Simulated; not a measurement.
**Run report: Ti, geometry relaxation (part 2 of 2)**

The same run, continued: Ti (8 atoms in the cell); DFT PBE, scalar-relativistic, plane waves, PAW; cutoff 420 eV, 8×8×8 k-mesh, Gaussian smearing of 0.15 eV. The structure derives from an entry of the Crystallography Open Database. The run did not end well. It belongs to a series of runs on one base structure; here: atom 7 moved 1.20 A; relaxed back.

Geometry of the input (Å; fractional positions):
```
-1.4692  -2.5448  4.6506
-1.4692  -2.5448  -4.6506
5.8769  0.0000  0.0000
Ti 0.2989  0.0409  0.8595
Ti 0.2989  0.0409  0.3595
Ti 0.7989  0.5409  0.8595
Ti 0.7989  0.5409  0.3595
Ti 0.7156  0.9575  0.1928
Ti 0.7156  0.9575  0.6928
Ti 0.1575  0.4638  -0.0166
Ti 0.2156  0.4575  0.6928
```

### What the program printed, continued
```
SCF iter   1: F=—  HF=-19997.383538 eV  |F-HF|=—  |Δ(HF+E_count)|=         —  Δρ=3.24e-3  dr2=2.81e-2  ethr=2.92e-5  ⟨swp⟩=2.0  Hψ=62575  notcnv=0
preconditioner: auto → Kerker (q_TF=auto, 2.564 Å⁻¹)  [metal: Δε(μ)=0.009 eV  Ē_g=2.364 eV  σ=0.150 eV  W_gap=0.03  n_scr=44 (ndim 8)  ℏωp=17.8 eV  f_vac=0.000  D(μ)=8.21/eV (n_scr^D=74)]
SCF iter   2: F=—  HF=-19997.381074 eV  |F-HF|=—  |Δ(HF+E_count)|=   2.46e-3  Δρ=1.43e-3  dr2=5.40e-3  ethr=2.92e-5  ⟨swp⟩=1.0  Hψ=15090  notcnv=0
SCF iter   3: F=—  HF=-19997.380371 eV  |F-HF|=—  |Δ(HF+E_count)|=   7.02e-4  Δρ=3.57e-4  dr2=2.99e-4  ethr=5.63e-6  ⟨swp⟩=2.0  Hψ=18089  notcnv=0
SCF iter   4: F=—  HF=-19997.380316 eV  |F-HF|=—  |Δ(HF+E_count)|=   5.55e-5  Δρ=6.43e-5  dr2=9.28e-6  ethr=3.11e-7  ⟨swp⟩=2.0  Hψ=19333  notcnv=0
iter 5 did not close the SCF: its close was put off for the readings that it lacked (scf_convergence_deferred on its scf_iter line)
SCF iter   5: F=-19997.380315 eV  HF=-19997.380316 eV  |F-HF|=3.00e-7  |Δ(HF+E_count)|=   3.51e-7  Δρ=1.85e-5  dr2=5.40e-7  ethr=9.67e-9  ⟨swp⟩=2.0  Hψ=19014  notcnv=0
SCF iter   6: F=-19997.380316 eV  HF=-19997.380316 eV  |F-HF|=2.80e-8  |Δ(HF+E_count)|=   1.81e-8  Δρ=4.54e-6  dr2=4.55e-8  ethr=5.62e-10  ⟨swp⟩=4.7  Hψ=55954  notcnv=0
SCF 8 converged in 6 iterations: F = -19997.380316 eV  dr2 = 4.55e-8
  greatest PAW one-centre occupation: 0.999 electrons in one spin orbital (limit 2), on the Ti atom at site 4 (counted from 0), in its partial waves of l = 0
relax step   8: F+E_penalty+E_count = -19997.38031559 eV  Δ(F+E_penalty+E_count) = -1.202e-2 eV  max|allowed force component| = 5.356e-2 eV/Å  Δτ_max = 0.0426 Å  P = -0.077 GPa  Ω = 139.273 Å³  energy of the carried Pulay correction = -2.664e-5 eV  (6 SCF iters, dr2 threshold 8.00e-7 eV, accepted)
Crystal: 8 atoms, lattice volume = 139.169 Å³
iter 1 solved again at ethr=3.18e-6 eV; its pass at ethr=3.10e-3 eV (dr2=3.05e-3 eV) is discarded
SCF iter   1: F=—  HF=-19997.381510 eV  |F-HF|=—  |Δ(HF+E_count)|=         —  Δρ=9.48e-4  dr2=3.13e-3  ethr=3.18e-6  ⟨swp⟩=2.2  Hψ=59652  notcnv=0
preconditioner: auto → Kerker (q_TF=auto, 2.565 Å⁻¹)  [metal: Δε(μ)=0.014 eV  Ē_g=2.366 eV  σ=0.150 eV  W_gap=0.05  n_scr=44 (ndim 8)  ℏωp=17.8 eV  f_vac=0.000  D(μ)=8.19/eV (n_scr^D=70)]
SCF iter   2: F=—  HF=-19997.381244 eV  |F-HF|=—  |Δ(HF+E_count)|=   2.66e-4  Δρ=4.09e-4  dr2=6.77e-4  ethr=3.18e-6  ⟨swp⟩=1.1  Hψ=15097  notcnv=0
SCF iter   3: F=—  HF=-19997.381148 eV  |F-HF|=—  |Δ(HF+E_count)|=   9.65e-5  Δρ=9.87e-5  dr2=3.51e-5  ethr=7.05e-7  ⟨swp⟩=2.0  Hψ=18832  notcnv=0
SCF iter   4: F=—  HF=-19997.381137 eV  |F-HF|=—  |Δ(HF+E_count)|=   1.05e-5  Δρ=2.29e-5  dr2=1.60e-6  ethr=3.65e-8  ⟨swp⟩=2.0  Hψ=19352  notcnv=0
iter 5 did not close the SCF: its close was put off for the readings that it lacked (scf_convergence_deferred on its scf_iter line)
SCF iter   5: F=-19997.381137 eV  HF=-19997.381137 eV  |F-HF|=4.90e-8  |Δ(HF+E_count)|=   1.55e-7  Δρ=7.04e-6  dr2=8.32e-8  ethr=1.67e-9  ⟨swp⟩=2.0  Hψ=19385  notcnv=0
```

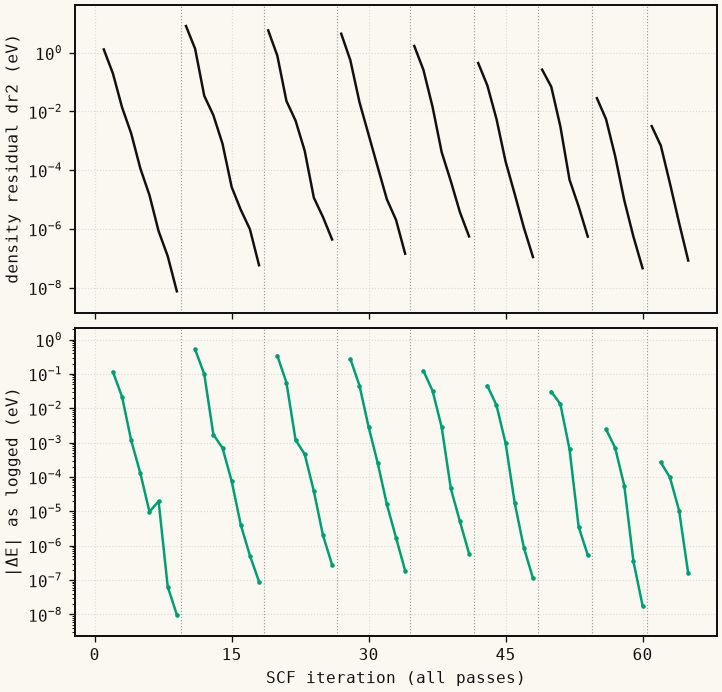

Figure 1. Convergence of the self-consistent field: density residual dr2 and size of the energy change against the SCF iteration. Dotted lines part the SCF passes that the log prints in full.

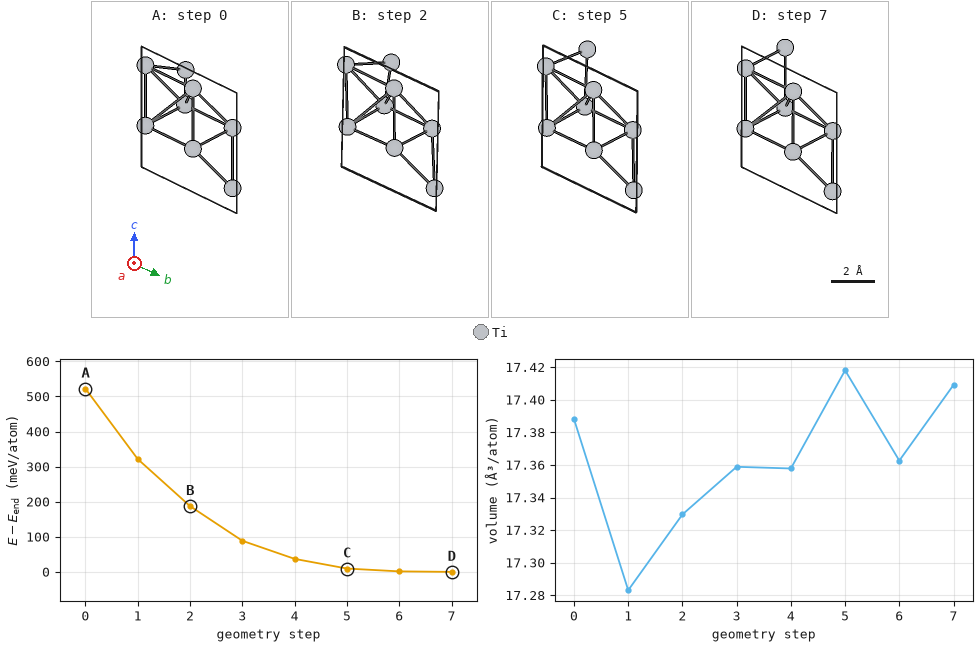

Figure 2. Frames of the relaxation (ball-and-stick view of the cell of the calculation, along the a axis) above the curves, on which the letters mark them (the first geometry is step 0 here and step 1 in the log).

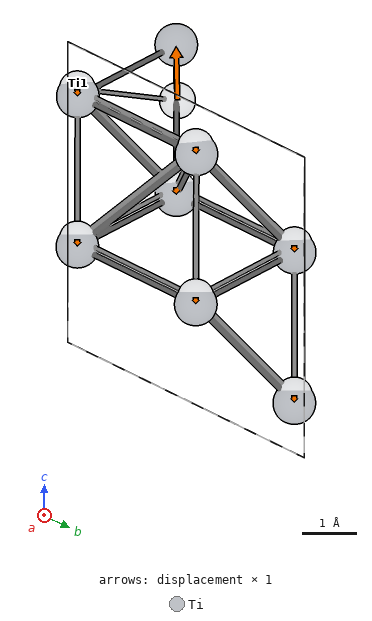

Figure 3. Start (faint) and end (solid) with the displacements as orange arrows, at true length (ball-and-stick view of the cell of the calculation, along the a axis). The run was cut off at its time limit before the relaxation converged, so the last structure is only a point on the way. Ti7 moves most relative to the cell: 1.04 Å. The volume changes by +0.1 %, with a 5.501 → 5.500 Å (0.0 %), b 5.501 → 5.502 Å (0.0 %), c 5.877 → 5.882 Å (+0.1 %). Distances before and after: Ti7–Ti8 4.106 → 2.943 Å, Ti2–Ti7 3.780 → 2.886 Å, Ti1–Ti7 3.260 → 4.109 Å, Ti6–Ti7 3.760 → 2.947 Å. New near contacts form: Ti7–Ti8 (4.11 → 2.94 Å). The space group (tolerance 0.01 Å) goes from P1 (No. 1) to Cm (No. 8). The energy falls by 522 meV per atom in 7 geometry steps. The largest force component goes from 7.8 to 0.054 eV/Å. Pressure: 6.67 GPa at the start and −0.08 GPa at the end. (Atoms are counted from 1 in the order of the input.)

```
Step cancelled. What follows is not a result of the run: it is the report of the last solve that finished, which converged after 6 SCF iterations.
Free energy (F): -19997.380316 eV
Harris-Foulkes:  -19997.380316 eV  (|F-HF|=2.80e-8)
Internal energy: -19997.287989 eV  (E = F + TS)
E sigma→0 (E₀):  -19997.334152 eV
Entropy (-TS):   -0.092326 eV (-11.541 meV/atom)
Fermi energy:    13.345184 eV
--- Per-component energies (eV) ---
  E_band       = -1263.341355
  E_kinetic    = 2178.425537
  E_local      = -6513.053501  (includes V_loc(G=0)·N_el)
  E_nonlocal   = 64.246546
  E_hartree    = 2674.487833
  E_xc         = -779.617600
  E_vxc        = -975.327018  (∫ρ·V_xc dr)
  E_paw        = -8380.386636  (= ΣΔE_a)
  E_vpaw       = -1366.608600  (= ΣTr[D̂ρ^β])
  E_aug_tail   = 0.000930  (compensation charges beyond the density's cutoff)
  E_ewald      = -9241.391098
  E_smearing   = -0.092326  (= −TS)
  E_closure    = -0.000000  (closes the sum)
  Σ components = -19997.380316   (vs F -19997.380316, Δ=0.00e0)
--- Forces (eV/Å), atoms counted from 1 ---
  atom   1  Ti    -0.00983141     0.02374651    -0.05356273
  atom   2  Ti    -0.00199740    -0.03415964    -0.00058880
  atom   3  Ti    -0.00918536     0.03402920     0.05006922
  atom   4  Ti    -0.00026888    -0.01660528    -0.00380243
  atom   5  Ti     0.03010690    -0.01010440    -0.01493282
  atom   6  Ti    -0.03624997    -0.02188487    -0.00719664
  atom   7  Ti     0.02842239     0.00019085     0.01595122
  atom   8  Ti    -0.00099550     0.02478762     0.01406331
  max |Σ_I F_I| component: 7.78e-7 eV/Å
--- Stress (GPa, compression-positive) ---
       -0.116592       0.030753      -0.018941
        0.030753      -0.087478      -0.002131
       -0.018941      -0.002131      -0.103054
  P = ⅓ Tr σ = -0.1024 GPa (-1.024 kbar)
--- Band table (eV; the first three rows and the last of 260) ---
  k-point 0: bands = ["-43.4729", "-43.3555", "-43.3357", "-43.3346", "-43.3343", "-43.3314", "-43.3310", "-43.3117", "-20.0762", "-19.9723", "-19.9722", "-19.9719", "-19.9717", "-19.9063", "-19.7840", "-19.7684", "-19.5773", "-19.5462", "-19.5290", "-19.5285", "-19.5266", "-19.5260", "-19.4963", "-19.4957", "-19.4937", "-19.4934", "-19.4393", "-19.4360", "-19.4059", "-19.3678", "-19.3366", "-19.3363", "7.1644", "10.6678", "10.8119", "10.8121", "10.8143", "10.8159", "11.0119", "11.1920", "11.5156", "12.5320", "12.5330", "12.5352", "12.5378", "12.6974", "13.8359", "13.9570", "14.1055", "14.1108", "14.1338", "14.2424", "14.5144", "14.6145", "14.6239", "14.6622", "14.6631", "14.6637"]
  k-point 1: bands = ["-43.4691", "-43.3616", "-43.3348", "-43.3344", "-43.3342", "-43.3313", "-43.3309", "-43.3109", "-20.0676", "-19.9640", "-19.9637", "-19.9631", "-19.9628", "-19.8884", "-19.7888", "-19.7681", "-19.5723", "-19.5477", "-19.5475", "-19.5446", "-19.5443", "-19.5307", "-19.4869", "-19.4865", "-19.4844", "-19.4841", "-19.4567", "-19.4419", "-19.4030", "-19.3715", "-19.3549", "-19.3385", "7.2739", "10.7355", "10.7544", "10.8724", "10.8728", "10.8775", "10.8787", "11.3395", "11.5753", "12.5711", "12.5728", "12.5768", "12.5796", "12.6878", "13.8695", "13.8906", "13.8975", "13.9878", "14.2104", "14.3033", "14.3126", "14.3230", "14.3314", "14.4086", "14.4514", "14.5637"]
  k-point 2: bands = ["-43.4580", "-43.3772", "-43.3348", "-43.3343", "-43.3321", "-43.3312", "-43.3292", "-43.3107", "-20.0425", "-19.9414", "-19.9410", "-19.9400", "-19.9396", "-19.8373", "-19.8367", "-19.7223", "-19.5831", "-19.5823", "-19.5789", "-19.5783", "-19.5578", "-19.5066", "-19.4970", "-19.4763", "-19.4759", "-19.4737", "-19.4734", "-19.4583", "-19.4065", "-19.3947", "-19.3827", "-19.3451", "7.5944", "10.1856", "10.9952", "11.0398", "11.0408", "11.0488", "11.0501", "11.5203", "11.7524", "12.6709", "12.6736", "12.6810", "12.6850", "12.6977", "13.4238", "13.5618", "13.7760", "13.7839", "13.7969", "13.8042", "13.9682", "14.0770", "14.2798", "14.3821", "14.4369", "14.6700"]
  k-point 259: bands = ["-43.3709", "-43.3707", "-43.3678", "-43.3674", "-43.3575", "-43.3545", "-43.3117", "-43.3082", "-19.8099", "-19.8094", "-19.8089", "-19.8081", "-19.8074", "-19.8069", "-19.7763", "-19.7725", "-19.7550", "-19.7515", "-19.6159", "-19.6134", "-19.5419", "-19.5363", "-19.5125", "-19.5070", "-19.5050", "-19.5048", "-19.5018", "-19.5009", "-19.4409", "-19.4407", "-19.4384", "-19.4380", "10.1946", "10.1951", "10.1986", "10.1992", "11.0390", "11.0429", "11.7187", "11.7348", "12.0362", "12.0449", "12.1204", "12.1279", "12.8119", "12.8134", "12.8201", "12.8233", "13.5010", "13.5160", "13.7485", "13.7501", "13.7585", "13.7619", "14.0220", "14.0364", "14.4734", "14.4909"]
End of that report.
Error: SIGTERM received: cancelled by the caller after 5 completed SCF iterations
```

### Trajectory as extended XYZ (Å, eV, eV/Å), 8 frames, from step=1 to step=8
```
8
Lattice="-1.4692 -2.5448 4.6506 -1.4692 -2.5448 -4.6506 5.8769 0.0000 0.0000" Properties=species:S:1:pos:R:3:forces:R:3 step=1 energy=-19993.20269 pressure_GPa=6.67
Ti    4.5520   -0.8647    1.2001    0.4155   0.3417   0.4578
Ti    1.6135   -0.8647    1.2001   -0.1520  -0.1300  -0.1227
Ti    3.0828   -3.4095    1.2001   -0.5642   0.6991  -1.4516
Ti    0.1443   -3.4095    1.2001   -0.1915  -0.1670  -0.1712
Ti   -1.3249   -4.2578   -1.1252   -0.4817  -0.3575   0.0072
Ti    1.6135   -4.2578   -1.1252   -0.6318   1.9314   0.1058
Ti   -1.0102   -1.5812   -1.4247    7.8229  -2.3670   0.1602
Ti    3.0828   -1.7130   -1.1252   -6.2173   0.0492   1.0145
8
Lattice="-1.4460 -2.5428 4.6591 -1.3950 -2.5341 -4.6383 5.8154 -0.0771 -0.0322" Properties=species:S:1:pos:R:3:forces:R:3 step=2 energy=-19994.80799 pressure_GPa=4.05
Ti    4.5619   -0.8816    1.2163    0.1235   0.2457   0.0114
Ti    1.5769   -0.9165    1.1716   -0.2152  -0.1361  -0.1599
Ti    3.0786   -3.4484    1.1772   -0.4159   0.8209  -1.2001
Ti    0.1461   -3.4542    1.1769    0.0442  -0.0762  -0.0177
Ti   -1.3287   -4.3180   -1.1147   -0.4890  -0.4282  -0.0286
Ti    1.6058   -4.2264   -1.1384   -0.5604   0.8368   0.1038
Ti   -0.8051   -1.6755   -1.4051    4.5954  -1.5986   0.9024
Ti    3.0623   -1.6957   -1.1293   -3.0827   0.3357   0.3887
8
Lattice="-1.4258 -2.5476 4.6625 -1.3652 -2.5255 -4.6313 5.8091 -0.1311 -0.0383" Properties=species:S:1:pos:R:3:forces:R:3 step=3 energy=-19995.88095 pressure_GPa=2.44
Ti    4.5727   -0.8986    1.2078   -0.0171   0.2009   0.0217
Ti    1.5513   -0.9504    1.1516   -0.1252  -0.2095  -0.0696
Ti    3.0968   -3.4463    1.1643   -0.3221   0.6656  -0.8654
Ti    0.1810   -3.4811    1.1797   -0.1762  -0.0578  -0.0029
Ti   -1.3500   -4.3737   -1.1106   -0.3116  -0.4020  -0.1044
Ti    1.5881   -4.2277   -1.1289   -0.2454   0.2651  -0.0241
Ti   -0.6257   -1.7740   -1.3526    3.4994  -0.7151   0.9508
Ti    3.0580   -1.6648   -1.1394   -2.3022   0.2528   0.0940
8
Lattice="-1.4009 -2.5479 4.6589 -1.3647 -2.5142 -4.6290 5.8173 -0.1651 -0.0229" Properties=species:S:1:pos:R:3:forces:R:3 step=4 energy=-19996.67113 pressure_GPa=1.13
Ti    4.5834   -0.9039    1.2218   -0.2022   0.1251  -0.0365
Ti    1.5442   -0.9828    1.1518   -0.0249  -0.1194   0.0007
Ti    3.1033   -3.4208    1.1434   -0.0571   0.3249  -0.2577
Ti    0.1816   -3.4935    1.1802   -0.2226  -0.0653  -0.0210
Ti   -1.3595   -4.4078   -1.1199   -0.1424  -0.0467  -0.0988
Ti    1.5887   -4.2383   -1.1234   -0.1944   0.0246  -0.1072
Ti   -0.4452   -1.8192   -1.2791    2.1919  -0.0804   0.4950
Ti    3.0102   -1.6426   -1.1467   -1.3483  -0.1630   0.0256
8
Lattice="-1.3829 -2.5435 4.6304 -1.3845 -2.5163 -4.6160 5.8399 -0.1761 0.0010" Properties=species:S:1:pos:R:3:forces:R:3 step=5 energy=-19997.08374 pressure_GPa=0.43
Ti    4.5699   -0.8950    1.2202   -0.1891  -0.0046  -0.0638
Ti    1.5444   -0.9965    1.1507   -0.0285   0.1076  -0.0078
Ti    3.1189   -3.3955    1.1391    0.0134  -0.0555  -0.0191
Ti    0.1665   -3.4988    1.1732   -0.1619  -0.0035  -0.0251
Ti   -1.3723   -4.4008   -1.1399   -0.1665   0.1736  -0.0008
Ti    1.5651   -4.2614   -1.1266   -0.0314  -0.0470  -0.0708
Ti   -0.2666   -1.8207   -1.2123    1.0365   0.1369   0.1830
Ti    2.9641   -1.6753   -1.1427   -0.4723  -0.3075   0.0043
8
Lattice="-1.4356 -2.5511 4.6082 -1.4500 -2.5373 -4.6052 5.9018 -0.0754 0.0091" Properties=species:S:1:pos:R:3:forces:R:3 step=6 energy=-19997.30408 pressure_GPa=-0.02
Ti    4.5026   -0.8828    1.1908   -0.0643   0.0162  -0.0451
Ti    1.5066   -0.9143    1.1426   -0.0097   0.0684  -0.0092
Ti    3.0299   -3.4038    1.1450    0.0819  -0.0846   0.0181
Ti    0.0762   -3.4420    1.1659   -0.1199  -0.0532  -0.0220
Ti   -1.4270   -4.3113   -1.1510   -0.1685   0.0945   0.0427
Ti    1.5119   -4.2667   -1.1332    0.0069   0.0517  -0.0419
Ti   -0.1249   -1.7394   -1.1728    0.6021   0.0688   0.0678
Ti    2.9896   -1.6952   -1.1388   -0.3285  -0.1619  -0.0106
8
Lattice="-1.4608 -2.5394 4.6470 -1.4674 -2.5426 -4.6508 5.8735 -0.0098 0.0042" Properties=species:S:1:pos:R:3:forces:R:3 step=7 energy=-19997.36830 pressure_GPa=0.24
Ti    4.4095   -0.8589    1.1481   -0.0135  -0.0478   0.1034
Ti    1.4864   -0.8460    1.1699   -0.0155   0.0480  -0.0199
Ti    2.9560   -3.4069    1.1818   -0.0716  -0.0250  -0.1194
Ti    0.0177   -3.3898    1.1561    0.0141   0.0521   0.0174
Ti   -1.4848   -4.2150   -1.1703    0.0735  -0.0628   0.0349
Ti    1.4495   -4.2556   -1.1669    0.1169   0.0668   0.0298
Ti    0.0359   -1.6794   -1.1561   -0.2329  -0.0709  -0.0389
Ti    2.9107   -1.7158   -1.1612    0.1289   0.0397  -0.0073
8
Lattice="-1.4673 -2.5440 4.6508 -1.4694 -2.5443 -4.6516 5.8818 -0.0050 0.0013" Properties=species:S:1:pos:R:3:forces:R:3 step=8 energy=-19997.38032 pressure_GPa=-0.08
Ti    4.4146   -0.8582    1.1691   -0.0098   0.0237  -0.0536
Ti    1.4756   -0.8451    1.1634   -0.0020  -0.0342  -0.0006
Ti    2.9458   -3.4024    1.1582   -0.0092   0.0340   0.0501
Ti    0.0073   -3.3903    1.1636   -0.0003  -0.0166  -0.0038
Ti   -1.4697   -4.2379   -1.1616    0.0301  -0.0101  -0.0149
Ti    1.4732   -4.2438   -1.1623   -0.0362  -0.0219  -0.0072
Ti   -0.0045   -1.6936   -1.1643    0.0284   0.0002   0.0160
Ti    2.9386   -1.7021   -1.1640   -0.0010   0.0248   0.0141
```

### What the run reported

| quantity | value |
| --- | --- |
| outcome | stopped at the time limit |
| space group (tolerance 0.01 Å) | P1 (1) → Cm (8) |
| final cell | a = 5.500 Å, b = 5.502 Å, c = 5.882 Å, α = 105.48°, β = 105.44°, γ = 115.45° |
| wall time | 22 min (CPU time 44 min) |
| peak memory | 1.5 GiB |

The run was cut off by its time limit, so the output is incomplete.

Hardware used: 2 threads of Arm Neoverse V1. The host was shared with other jobs. The program was a development build.
